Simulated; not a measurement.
**Geometry relaxation, with input and output: WO3 (part 1 of 2)**

- system: WO3 (P4/nmm, 8 atoms in the cell)
- method: DFT PBE, scalar-relativistic, plane waves, PAW, no spin polarisation

The structure derives from an entry of the Crystallography Open Database. Figures and captions count atoms from 1; the log counts them from 0 in places.

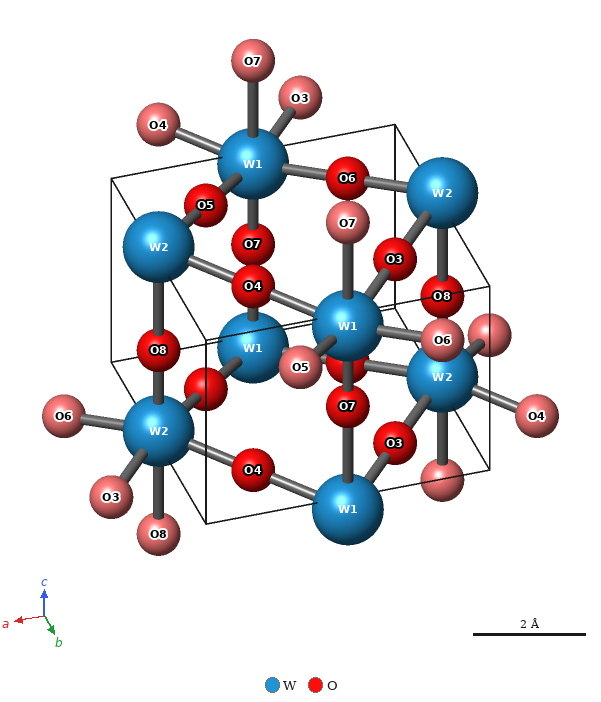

**Figure 1.** The input geometry (ball-and-stick view of the cell of the calculation, seen at an oblique angle; neighbours outside the cell are drawn fainter; atoms are numbered from 1 in the order of the input). An atom can appear more than once, as a periodic image.

### The input
```yaml
crystal:
  lattice:
    - [5.345820591, 0.0, 0.0]
    - [0.0, 5.345820591, 0.0]
    - [0.0, 0.0, 3.997092341]
  atoms:
    - { symbol: W, position: [0.5, 0.0, 0.9329306761] }
    - { symbol: W, position: [0.0, 0.5, 0.0670693239] }
    - { symbol: O, position: [0.25, 0.75, 0.0] }
    - { symbol: O, position: [0.75, 0.75, 0.0] }
    - { symbol: O, position: [0.75, 0.25, 0.0] }
    - { symbol: O, position: [0.25, 0.25, 0.0] }
    - { symbol: O, position: [0.5, 0.0, 0.4940744396] }
    - { symbol: O, position: [0.0, 0.5, 0.5059255604] }
basis:
  ecutwfc: 420
kpoints:
  mp_grid: { grid: [6, 6, 8] }
hamiltonian:
  xc: pbe
scf:
  occupations: { method: gaussian, width: 0.02 }
output:
  forces: true
  stress: true
  eigenvalues: true
  write_density: true
  write_potential: true
  elf: true
  volumetric_format: npy
relax:
  adjacent_minimum: "off"
  f_tol: 0.005
  max_steps: 80
  cell: { stress_tol: 0.05 }
```

Launch command:
```bash
dft run input.yaml --threads 4 --pin off --max-ram 9216MiB --backend cpu --events-out ev --progress --plain --runs-dir out
```

### Output
```
Engine: dft, x86_64-unknown-linux-gnu
Pseudopotentials: kind: paw
Pseudopotential: W, paw, valence charge 14, recommended cutoff 420 eV (normal), W.paw
Pseudopotential: O, paw, valence charge 6, recommended cutoff 420 eV (normal), O.paw
Functional definition: PBE
  parameter kappa = 0.804
  parameter beta = 0.06672455060314922
  exchange = pbe_x(kappa = kappa, mu = beta*pi^2/3)
  correlation = pbe_c(beta = beta)
Crystal: 8 atoms, lattice volume = 114.228 Å³
Basis set: ecut = 420 eV, 2189 PW (Γ), exchange–correlation on 72×72×54 points (8 copies of the dense FFT grid, shifted against one another)
Bands: 40, of which v1, the nominal top of the filled ones, is band 32 counted from 1 (31 counted from 0)
Symmetry: 16 space group operations
Space group: P4/nmm (ITA 129), of the structure as read, at distance tolerance 4.9e-5 Å
k-points: 50 of 288
Non-local potential: W, projectors of the file, l = 0: 3, l = 1: 2, l = 2: 2, l = 3: 1
Non-local potential: O, projectors of the file, l = 0: 2, l = 1: 2, l = 2: 1
PAW form: soft (Blöchl's): semilocal exchange-correlation on the pseudo side does not see the compensation charge
PAW one-centre angular grid: W, 590 points (default); XC on 64 Gauss nodes
PAW one-centre angular grid: O, 110 points (default); XC on 64 Gauss nodes
Initial density: superposition of atomic densities (neutral atoms: chi_scale 0, normalization atom), corrected by the library's trained network
Initial wavefunctions: pseudopotential atomic-orbital guess
Functional: x = pbe(κ = 0.804, μ = 0.2195149727645171), c = pbe(β = 0.06672455060314922)
SCF iter   1: F=—  HF=-24176.778632 eV  |F-HF|=—  |Δ(HF+E_count)|=         —  Δρ=2.85e-3  dr2=5.71e-3  ethr=1.77e-3  ⟨swp⟩=6.0  Hψ=8018  notcnv=0
preconditioner: auto → Resta (q_TF=auto, 2.477 Å⁻¹)  ε∞=5.6  [insulator: Δε(μ)=0.616 eV  Ē_g=11.271 eV  σ=0.020 eV  W_gap=1.00  n_scr=30 (ndim 8)  ℏωp=24.1 eV  f_vac=0.204  D(μ)=0.00/eV (n_scr^D=0)  ε∞_Penn≈5.6]
SCF iter   2: F=—  HF=-24176.778772 eV  |F-HF|=—  |Δ(HF+E_count)|=   1.40e-4  Δρ=1.66e-3  dr2=1.45e-3  ethr=8.92e-6  ⟨swp⟩=2.0  Hψ=4086  notcnv=0  defer=90
SCF iter   3: F=—  HF=-24176.779012 eV  |F-HF|=—  |Δ(HF+E_count)|=   2.40e-4  Δρ=7.24e-4  dr2=5.41e-4  ethr=2.27e-6  ⟨swp⟩=2.1  Hψ=3010  notcnv=0  defer=90
SCF iter   4: F=—  HF=-24176.779040 eV  |F-HF|=—  |Δ(HF+E_count)|=   2.81e-5  Δρ=1.50e-4  dr2=2.39e-5  ethr=8.46e-7  ⟨swp⟩=2.4  Hψ=3179  notcnv=0  defer=90
SCF iter   5: F=—  HF=-24176.778335 eV  |F-HF|=—  |Δ(HF+E_count)|=   7.05e-4  Δρ=9.15e-5  dr2=8.83e-6  ethr=3.74e-8  ⟨swp⟩=2.0  Hψ=3208  notcnv=0  defer=90
SCF iter   6: F=—  HF=-24176.778336 eV  |F-HF|=—  |Δ(HF+E_count)|=   3.19e-7  Δρ=3.44e-5  dr2=1.23e-6  ethr=1.38e-8  ⟨swp⟩=2.0  Hψ=3097  notcnv=0  defer=90
SCF iter   7: F=—  HF=-24176.778336 eV  |F-HF|=—  |Δ(HF+E_count)|=   6.56e-8  Δρ=8.83e-6  dr2=1.56e-7  ethr=1.93e-9  ⟨swp⟩=2.5  Hψ=2892  notcnv=0  defer=90
SCF iter   8: F=-24176.778336 eV  HF=-24176.778336 eV  |F-HF|=2.76e-9  |Δ(HF+E_count)|=   6.52e-8  Δρ=2.03e-6  dr2=7.46e-9  ethr=1.56e-10  ⟨swp⟩=13.7  Hψ=13274  notcnv=0
SCF 1 converged in 8 iterations: F = -24176.778336 eV  dr2 = 7.46e-9
  greatest PAW one-centre occupation: 1.000 electrons in one spin orbital (limit 2), on the W atom at site 1 (counted from 0), in its partial waves of l = 0
relax step   1: F+E_penalty+E_count = -24176.77833569 eV  Δ(F+E_penalty+E_count) = +0.000e0 eV  max|allowed force component| = 2.494e-2 eV/Å  Δτ_max = 0.0000 Å  P = +0.207 GPa  Ω = 114.228 Å³  (8 SCF iters, dr2 threshold 1.00e-7 eV, accepted)
Crystal: 8 atoms, lattice volume = 114.414 Å³
Initial density: handed on by an earlier stage of this run
Initial wavefunctions: those handed on with the density
iter 1 solved again at ethr=3.62e-7 eV; its pass at ethr=3.10e-3 eV (dr2=2.31e-4 eV) is discarded
SCF iter   1: F=—  HF=-24176.778665 eV  |F-HF|=—  |Δ(HF+E_count)|=         —  Δρ=4.69e-4  dr2=2.08e-4  ethr=3.62e-7  ⟨swp⟩=2.0  Hψ=9121  notcnv=0
preconditioner: auto → Resta (q_TF=auto, 2.477 Å⁻¹)  ε∞=5.6  [insulator: Δε(μ)=0.616 eV  Ē_g=11.264 eV  σ=0.020 eV  W_gap=1.00  n_scr=30 (ndim 8)  ℏωp=24.1 eV  f_vac=0.208  D(μ)=0.00/eV (n_scr^D=0)  ε∞_Penn≈5.6]
SCF iter   2: F=—  HF=-24176.777924 eV  |F-HF|=—  |Δ(HF+E_count)|=   7.41e-4  Δρ=2.16e-4  dr2=4.31e-5  ethr=3.25e-7  ⟨swp⟩=2.0  Hψ=3072  notcnv=0
SCF iter   3: F=—  HF=-24176.777917 eV  |F-HF|=—  |Δ(HF+E_count)|=   6.71e-6  Δρ=1.02e-4  dr2=8.34e-6  ethr=6.73e-8  ⟨swp⟩=2.1  Hψ=2620  notcnv=0
SCF iter   4: F=—  HF=-24176.777916 eV  |F-HF|=—  |Δ(HF+E_count)|=   1.34e-6  Δρ=2.43e-5  dr2=8.38e-7  ethr=1.30e-8  ⟨swp⟩=2.4  Hψ=3130  notcnv=0
SCF iter   5: F=-24176.777916 eV  HF=-24176.777916 eV  |F-HF|=6.56e-8  |Δ(HF+E_count)|=   7.39e-8  Δρ=1.30e-5  dr2=2.04e-7  ethr=6.11e-10  ⟨swp⟩=11.0  Hψ=14479  notcnv=0
SCF 2 converged in 5 iterations: F = -24176.777916 eV  dr2 = 2.04e-7
relax step   2: F+E_penalty+E_count = -24176.77791584 eV  Δ(F+E_penalty+E_count) = +4.199e-4 eV  max|allowed force component| = 5.598e-2 eV/Å  Δτ_max = 0.0019 Å  P = -0.025 GPa  Ω = 114.414 Å³  energy of the carried Pulay correction = -7.294e-4 eV  (5 SCF iters, dr2 threshold 3.91e-7 eV, accepted)
Crystal: 8 atoms, lattice volume = 114.519 Å³
iter 1 solved again at ethr=1.70e-7 eV; its pass at ethr=3.10e-3 eV (dr2=1.09e-4 eV) is discarded
SCF iter   1: F=—  HF=-24176.778443 eV  |F-HF|=—  |Δ(HF+E_count)|=         —  Δρ=3.29e-4  dr2=1.05e-4  ethr=1.70e-7  ⟨swp⟩=2.6  Hψ=9281  notcnv=0
preconditioner: auto → Resta (q_TF=auto, 2.476 Å⁻¹)  ε∞=5.6  [insulator: Δε(μ)=0.617 eV  Ē_g=11.264 eV  σ=0.020 eV  W_gap=1.00  n_scr=30 (ndim 8)  ℏωp=24.0 eV  f_vac=0.208  D(μ)=0.00/eV (n_scr^D=0)  ε∞_Penn≈5.6]
SCF iter   2: F=—  HF=-24176.777723 eV  |F-HF|=—  |Δ(HF+E_count)|=   7.20e-4  Δρ=1.69e-4  dr2=2.05e-5  ethr=1.65e-7  ⟨swp⟩=2.0  Hψ=3055  notcnv=0
SCF iter   3: F=—  HF=-24176.777721 eV  |F-HF|=—  |Δ(HF+E_count)|=   2.69e-6  Δρ=7.91e-5  dr2=3.57e-6  ethr=3.20e-8  ⟨swp⟩=2.0  Hψ=2825  notcnv=0
SCF iter   4: F=—  HF=-24176.777721 eV  |F-HF|=—  |Δ(HF+E_count)|=   1.41e-7  Δρ=1.43e-5  dr2=2.25e-7  ethr=5.58e-9  ⟨swp⟩=2.3  Hψ=2814  notcnv=0
SCF iter   5: F=-24176.777721 eV  HF=-24176.777721 eV  |F-HF|=6.03e-8  |Δ(HF+E_count)|=   4.33e-8  Δρ=9.30e-6  dr2=9.89e-8  ethr=3.06e-10  ⟨swp⟩=9.9  Hψ=13511  notcnv=0
SCF 3 converged in 5 iterations: F = -24176.777721 eV  dr2 = 9.89e-8
relax step   3: F+E_penalty+E_count = -24176.77772072 eV  Δ(F+E_penalty+E_count) = +1.951e-4 eV  max|allowed force component| = 5.134e-2 eV/Å  Δτ_max = 0.0015 Å  P = -0.084 GPa  Ω = 114.519 Å³  energy of the carried Pulay correction = -1.141e-3 eV  (5 SCF iters, dr2 threshold 1.96e-7 eV, accepted)
Crystal: 8 atoms, lattice volume = 114.336 Å³
iter 1 solved again at ethr=3.61e-6 eV; its pass at ethr=3.10e-3 eV (dr2=2.31e-3 eV) is discarded
SCF iter   1: F=—  HF=-24176.774955 eV  |F-HF|=—  |Δ(HF+E_count)|=         —  Δρ=2.50e-3  dr2=2.12e-3  ethr=3.61e-6  ⟨swp⟩=2.7  Hψ=9654  notcnv=0
preconditioner: auto → Resta (q_TF=auto, 2.477 Å⁻¹)  ε∞=5.5  [insulator: Δε(μ)=0.612 eV  Ē_g=11.311 eV  σ=0.020 eV  W_gap=1.00  n_scr=30 (ndim 8)  ℏωp=24.1 eV  f_vac=0.205  D(μ)=0.00/eV (n_scr^D=0)  ε∞_Penn≈5.5]
SCF iter   2: F=—  HF=-24176.774791 eV  |F-HF|=—  |Δ(HF+E_count)|=   1.64e-4  Δρ=1.29e-3  dr2=6.30e-4  ethr=3.31e-6  ⟨swp⟩=2.0  Hψ=3109  notcnv=0
SCF iter   3: F=—  HF=-24176.774847 eV  |F-HF|=—  |Δ(HF+E_count)|=   5.60e-5  Δρ=5.12e-4  dr2=2.94e-4  ethr=9.85e-7  ⟨swp⟩=2.9  Hψ=3647  notcnv=0
SCF iter   4: F=—  HF=-24176.774796 eV  |F-HF|=—  |Δ(HF+E_count)|=   5.03e-5  Δρ=1.07e-4  dr2=1.49e-5  ethr=4.59e-7  ⟨swp⟩=2.2  Hψ=2908  notcnv=0
SCF iter   5: F=—  HF=-24176.774162 eV  |F-HF|=—  |Δ(HF+E_count)|=   6.35e-4  Δρ=6.60e-5  dr2=4.23e-6  ethr=2.32e-8  ⟨swp⟩=2.0  Hψ=3462  notcnv=0
SCF iter   6: F=—  HF=-24176.774161 eV  |F-HF|=—  |Δ(HF+E_count)|=   3.45e-7  Δρ=2.66e-5  dr2=7.81e-7  ethr=6.61e-9  ⟨swp⟩=2.0  Hψ=3048  notcnv=0
SCF iter   7: F=-24176.774161 eV  HF=-24176.774161 eV  |F-HF|=1.98e-8  |Δ(HF+E_count)|=   1.34e-7  Δρ=5.40e-6  dr2=4.84e-8  ethr=2.57e-10  ⟨swp⟩=10.0  Hψ=13583  notcnv=0
SCF 4 converged in 7 iterations: F = -24176.774161 eV  dr2 = 4.84e-8
relax step   4: F+E_penalty+E_count = -24176.77416143 eV  Δ(F+E_penalty+E_count) = +3.559e-3 eV  max|allowed force component| = 3.718e-1 eV/Å  Δτ_max = 0.0209 Å  P = +0.749 GPa  Ω = 114.336 Å³  energy of the carried Pulay correction = -4.220e-4 eV  (7 SCF iters, dr2 threshold 1.65e-7 eV, rejected (line search))
Crystal: 8 atoms, lattice volume = 114.549 Å³
iter 1 solved again at ethr=2.87e-6 eV; its pass at ethr=3.10e-3 eV (dr2=1.83e-3 eV) is discarded
SCF iter   1: F=—  HF=-24176.778634 eV  |F-HF|=—  |Δ(HF+E_count)|=         —  Δρ=2.15e-3  dr2=1.64e-3  ethr=2.87e-6  ⟨swp⟩=2.7  Hψ=9617  notcnv=0
preconditioner: auto → Resta (q_TF=auto, 2.476 Å⁻¹)  ε∞=5.5  [insulator: Δε(μ)=0.616 eV  Ē_g=11.273 eV  σ=0.020 eV  W_gap=1.00  n_scr=30 (ndim 8)  ℏωp=24.0 eV  f_vac=0.209  D(μ)=0.00/eV (n_scr^D=0)  ε∞_Penn≈5.5]
SCF iter   2: F=—  HF=-24176.778498 eV  |F-HF|=—  |Δ(HF+E_count)|=   1.36e-4  Δρ=1.09e-3  dr2=4.96e-4  ethr=2.56e-6  ⟨swp⟩=2.4  Hψ=2804  notcnv=0
SCF iter   3: F=—  HF=-24176.778532 eV  |F-HF|=—  |Δ(HF+E_count)|=   3.43e-5  Δρ=5.56e-4  dr2=3.02e-4  ethr=7.74e-7  ⟨swp⟩=2.4  Hψ=3268  notcnv=0
SCF iter   4: F=—  HF=-24176.778485 eV  |F-HF|=—  |Δ(HF+E_count)|=   4.78e-5  Δρ=9.05e-5  dr2=1.22e-5  ethr=4.72e-7  ⟨swp⟩=2.1  Hψ=2963  notcnv=0
SCF iter   5: F=—  HF=-24176.777783 eV  |F-HF|=—  |Δ(HF+E_count)|=   7.02e-4  Δρ=6.60e-5  dr2=4.13e-6  ethr=1.90e-8  ⟨swp⟩=2.0  Hψ=3472  notcnv=0
SCF iter   6: F=—  HF=-24176.777783 eV  |F-HF|=—  |Δ(HF+E_count)|=   9.00e-8  Δρ=2.10e-5  dr2=5.21e-7  ethr=6.45e-9  ⟨swp⟩=2.0  Hψ=2921  notcnv=0
SCF iter   7: F=—  HF=-24176.777783 eV  |F-HF|=—  |Δ(HF+E_count)|=   1.42e-7  Δρ=5.67e-6  dr2=5.32e-8  ethr=8.14e-10  ⟨swp⟩=2.3  Hψ=2868  notcnv=0
SCF iter   8: F=—  HF=-24176.777783 eV  |F-HF|=—  |Δ(HF+E_count)|=   2.49e-8  Δρ=1.20e-6  dr2=2.24e-9  ethr=8.31e-11  ⟨swp⟩=2.0  Hψ=2666  notcnv=0
SCF iter   9: F=-24176.777783 eV  HF=-24176.777783 eV  |F-HF|=6.91e-11  |Δ(HF+E_count)|=   1.68e-9  Δρ=2.41e-7  dr2=6.61e-11  ethr=1.00e-12  ⟨swp⟩=5.8  Hψ=11518  notcnv=0
SCF 5 converged in 9 iterations: F = -24176.777783 eV  dr2 = 6.61e-11
relax step   5: F+E_penalty+E_count = -24176.77778294 eV  Δ(F+E_penalty+E_count) = -6.222e-5 eV  max|allowed force component| = 8.590e-3 eV/Å  Δτ_max = 0.0038 Å  P = +0.025 GPa  Ω = 114.549 Å³  energy of the carried Pulay correction = -1.260e-3 eV  (9 SCF iters, accepted)
Crystal: 8 atoms, lattice volume = 114.569 Å³
iter 1 solved again at ethr=2.62e-9 eV; its pass at ethr=3.10e-3 eV (dr2=1.68e-6 eV) is discarded
SCF iter   1: F=—  HF=-24176.778412 eV  |F-HF|=—  |Δ(HF+E_count)|=         —  Δρ=5.49e-5  dr2=1.50e-6  ethr=2.62e-9  ⟨swp⟩=2.0  Hψ=8883  notcnv=0
preconditioner: auto → Resta (q_TF=auto, 2.476 Å⁻¹)  ε∞=5.5  [insulator: Δε(μ)=0.617 eV  Ē_g=11.272 eV  σ=0.020 eV  W_gap=1.00  n_scr=30 (ndim 8)  ℏωp=24.0 eV  f_vac=0.206  D(μ)=0.00/eV (n_scr^D=0)  ε∞_Penn≈5.5]
SCF iter   2: F=—  HF=-24176.777708 eV  |F-HF|=—  |Δ(HF+E_count)|=   7.04e-4  Δρ=2.38e-5  dr2=3.04e-7  ethr=2.35e-9  ⟨swp⟩=2.0  Hψ=3600  notcnv=0
SCF iter   3: F=—  HF=-24176.777708 eV  |F-HF|=—  |Δ(HF+E_count)|=   1.46e-8  Δρ=1.26e-5  dr2=8.81e-8  ethr=4.74e-10  ⟨swp⟩=1.8  Hψ=2127  notcnv=0
SCF iter   4: F=—  HF=-24176.777708 eV  |F-HF|=—  |Δ(HF+E_count)|=   2.80e-9  Δρ=3.36e-6  dr2=1.54e-8  ethr=1.38e-10  ⟨swp⟩=2.0  Hψ=3017  notcnv=0
SCF iter   5: F=-24176.777708 eV  HF=-24176.777708 eV  |F-HF|=1.03e-9  |Δ(HF+E_count)|=  5.86e-10  Δρ=1.98e-6  dr2=3.56e-9  ethr=7.21e-12  ⟨swp⟩=8.3  Hψ=11561  notcnv=0
SCF 6 converged in 5 iterations: F = -24176.777708 eV  dr2 = 3.56e-9
relax step   6: F+E_penalty+E_count = -24176.77770774 eV  Δ(F+E_penalty+E_count) = +7.519e-5 eV  max|allowed force component| = 1.289e-3 eV/Å  Δτ_max = 0.0004 Å  P = -0.001 GPa  Ω = 114.569 Å³  energy of the carried Pulay correction = -1.339e-3 eV  (5 SCF iters, dr2 threshold 4.61e-9 eV, accepted)
Initial wavefunctions: pseudopotential atomic-orbital guess (no wavefunctions were taken with the density)
iter 1 solved again at ethr=3.37e-8 eV; its pass at ethr=3.10e-3 eV (dr2=2.16e-5 eV) is discarded
SCF iter   1: F=—  HF=-24176.779933 eV  |F-HF|=—  |Δ(HF+E_count)|=         —  Δρ=5.46e-5  dr2=3.98e-7  ethr=3.37e-8  ⟨swp⟩=4.0  Hψ=14710  notcnv=0
preconditioner: auto → Resta (q_TF=auto, 2.476 Å⁻¹)  ε∞=5.5  [insulator: Δε(μ)=0.618 eV  Ē_g=11.272 eV  σ=0.020 eV  W_gap=1.00  n_scr=30 (ndim 8)  ℏωp=24.0 eV  f_vac=0.206  D(μ)=0.00/eV (n_scr^D=0)  ε∞_Penn≈5.5]
SCF iter   2: F=—  HF=-24176.779274 eV  |F-HF|=—  |Δ(HF+E_count)|=   6.59e-4  Δρ=2.97e-5  dr2=2.67e-7  ethr=6.22e-10  ⟨swp⟩=3.0  Hψ=3906  notcnv=0
SCF iter   3: F=—  HF=-24176.779287 eV  |F-HF|=—  |Δ(HF+E_count)|=   1.26e-5  Δρ=1.69e-5  dr2=2.87e-8  ethr=4.18e-10  ⟨swp⟩=2.1  Hψ=2752  notcnv=0
SCF iter   4: F=—  HF=-24176.779293 eV  |F-HF|=—  |Δ(HF+E_count)|=   6.40e-6  Δρ=4.45e-6  dr2=4.02e-9  ethr=4.49e-11  ⟨swp⟩=2.0  Hψ=2837  notcnv=0
SCF iter   5: F=—  HF=-24176.779293 eV  |F-HF|=—  |Δ(HF+E_count)|=   4.20e-7  Δρ=1.33e-6  dr2=1.15e-9  ethr=6.28e-12  ⟨swp⟩=2.0  Hψ=3194  notcnv=0
SCF iter   6: F=—  HF=-24176.779293 eV  |F-HF|=—  |Δ(HF+E_count)|=   3.66e-9  Δρ=5.76e-7  dr2=1.79e-10  ethr=1.80e-12  ⟨swp⟩=2.2  Hψ=2724  notcnv=0
SCF iter   7: F=-24176.779293 eV  HF=-24176.779293 eV  |F-HF|=3.64e-12  |Δ(HF+E_count)|=  1.02e-10  Δρ=1.37e-7  dr2=1.41e-11  ethr=1.00e-12  ⟨swp⟩=6.9  Hψ=9871  notcnv=0
SCF 7 converged in 7 iterations: F = -24176.779293 eV  dr2 = 1.41e-11
relax step   7: F+E_penalty+E_count = -24176.77929345 eV  Δ(F+E_penalty+E_count) = -1.586e-3 eV  max|allowed force component| = 1.336e-3 eV/Å  Δτ_max = 0.0000 Å  P = +0.020 GPa  Ω = 114.569 Å³  stress off target by 5.10e-2 GPa  SCF on the basis re-selected at this cell (its energy is not comparable with the rows above)  (7 SCF iters)
basis re-selected at this cell: Δ(F+E_penalty+E_count) = -1.586e-3 eV, ΔP = +0.021 GPa vs the last step (what re-selecting the basis moved, of the pressure what is left beyond the Pulay correction that the steps carried, after the strain that the cell walked since its last selection, with what the two solves' SCF thresholds leave and, on support functions, any second-order correction that the steps lacked; it is no measure of the basis error at this ecutwfc). This SCF's stress stands 5.10e-2 GPa from its target on what of the cell is left free (relax.cell.stress_tol is 5.00e-2 GPa) and its largest allowed force component is 1.34e-3 eV/Å (relax.f_tol is 5.00e-3 eV/Å): not within both, so this SCF does not close the relaxation
Crystal: 8 atoms, lattice volume = 114.606 Å³
iter 1 solved again at ethr=1.98e-8 eV; its pass at ethr=3.10e-3 eV (dr2=1.27e-5 eV) is discarded
SCF iter   1: F=—  HF=-24176.779861 eV  |F-HF|=—  |Δ(HF+E_count)|=         —  Δρ=1.13e-4  dr2=1.22e-5  ethr=1.98e-8  ⟨swp⟩=2.3  Hψ=9150  notcnv=0
preconditioner: auto → Resta (q_TF=auto, 2.476 Å⁻¹)  ε∞=5.5  [insulator: Δε(μ)=0.617 eV  Ē_g=11.271 eV  σ=0.020 eV  W_gap=1.00  n_scr=30 (ndim 8)  ℏωp=24.0 eV  f_vac=0.207  D(μ)=0.00/eV (n_scr^D=0)  ε∞_Penn≈5.5]
SCF iter   2: F=—  HF=-24176.779155 eV  |F-HF|=—  |Δ(HF+E_count)|=   7.06e-4  Δρ=5.57e-5  dr2=2.02e-6  ethr=1.91e-8  ⟨swp⟩=2.0  Hψ=3453  notcnv=0
SCF iter   3: F=—  HF=-24176.779154 eV  |F-HF|=—  |Δ(HF+E_count)|=   8.05e-7  Δρ=2.75e-5  dr2=3.99e-7  ethr=3.15e-9  ⟨swp⟩=2.0  Hψ=2832  notcnv=0
SCF iter   4: F=—  HF=-24176.779154 eV  |F-HF|=—  |Δ(HF+E_count)|=   1.72e-8  Δρ=6.00e-6  dr2=3.00e-8  ethr=6.23e-10  ⟨swp⟩=2.3  Hψ=2776  notcnv=0
SCF iter   5: F=—  HF=-24176.779154 eV  |F-HF|=—  |Δ(HF+E_count)|=   4.34e-9  Δρ=2.47e-6  dr2=6.65e-9  ethr=1.01e-11  ⟨swp⟩=8.5  Hψ=12160  notcnv=0
SCF iter   6: F=-24176.779154 eV  HF=-24176.779154 eV  |F-HF|=2.76e-10  |Δ(HF+E_count)|=  5.78e-10  Δρ=9.87e-7  dr2=1.29e-9  ethr=1.01e-11  ⟨swp⟩=7.8  Hψ=11109  notcnv=0
SCF 8 converged in 6 iterations: F = -24176.779154 eV  dr2 = 1.29e-9
relax step   8: F+E_penalty+E_count = -24176.77915423 eV  Δ(F+E_penalty+E_count) = +1.392e-4 eV  max|allowed force component| = 4.309e-4 eV/Å  Δτ_max = 0.0005 Å  P = +0.002 GPa  Ω = 114.606 Å³  energy of the carried Pulay correction = -1.484e-4 eV  (6 SCF iters, dr2 threshold 6.49e-9 eV, accepted)
iter 1 solved again at ethr=2.92e-8 eV; its pass at ethr=3.10e-3 eV (dr2=1.87e-5 eV) is discarded
SCF iter   1: F=—  HF=-24176.779885 eV  |F-HF|=—  |Δ(HF+E_count)|=         —  Δρ=1.36e-5  dr2=7.36e-8  ethr=2.92e-8  ⟨swp⟩=4.0  Hψ=14886  notcnv=0
preconditioner: auto → Resta (q_TF=auto, 2.476 Å⁻¹)  ε∞=5.5  [insulator: Δε(μ)=0.617 eV  Ē_g=11.271 eV  σ=0.020 eV  W_gap=1.00  n_scr=30 (ndim 8)  ℏωp=24.0 eV  f_vac=0.206  D(μ)=0.00/eV (n_scr^D=0)  ε∞_Penn≈5.5]
SCF iter   2: F=—  HF=-24176.779180 eV  |F-HF|=—  |Δ(HF+E_count)|=   7.05e-4  Δρ=1.06e-5  dr2=9.72e-8  ethr=1.15e-10  ⟨swp⟩=3.2  Hψ=4955  notcnv=0
SCF iter   3: F=—  HF=-24176.779180 eV  |F-HF|=—  |Δ(HF+E_count)|=   1.32e-8  Δρ=4.94e-6  dr2=1.13e-8  ethr=1.15e-10  ⟨swp⟩=2.0  Hψ=2669  notcnv=0
SCF iter   4: F=—  HF=-24176.779180 eV  |F-HF|=—  |Δ(HF+E_count)|=   1.53e-9  Δρ=3.07e-6  dr2=3.65e-9  ethr=1.77e-11  ⟨swp⟩=1.2  Hψ=2012  notcnv=0
SCF iter   5: F=-24176.779180 eV  HF=-24176.779180 eV  |F-HF|=1.09e-11  |Δ(HF+E_count)|=   1.84e-9  Δρ=1.75e-7  dr2=2.81e-11  ethr=1.00e-12  ⟨swp⟩=6.2  Hψ=11937  notcnv=0
SCF 9 converged in 5 iterations: F = -24176.779180 eV  dr2 = 2.81e-11
relax step   9: F+E_penalty+E_count = -24176.77918016 eV  Δ(F+E_penalty+E_count) = -2.593e-5 eV  max|allowed force component| = 4.285e-4 eV/Å  Δτ_max = 0.0000 Å  P = +0.002 GPa  Ω = 114.606 Å³  stress off target by 5.10e-3 GPa  SCF on the basis re-selected at this cell (its energy is not comparable with the rows above)  (5 SCF iters)
```

A run of the PBE cell relaxation behind this (8 atoms in its input) took 65 s of wall time on 4 threads of Intel Xeon at 2.5 GHz (Skylake/Cascade Lake), with a peak memory of 0.58 GiB. The host was shared with other jobs. The program was a development build.
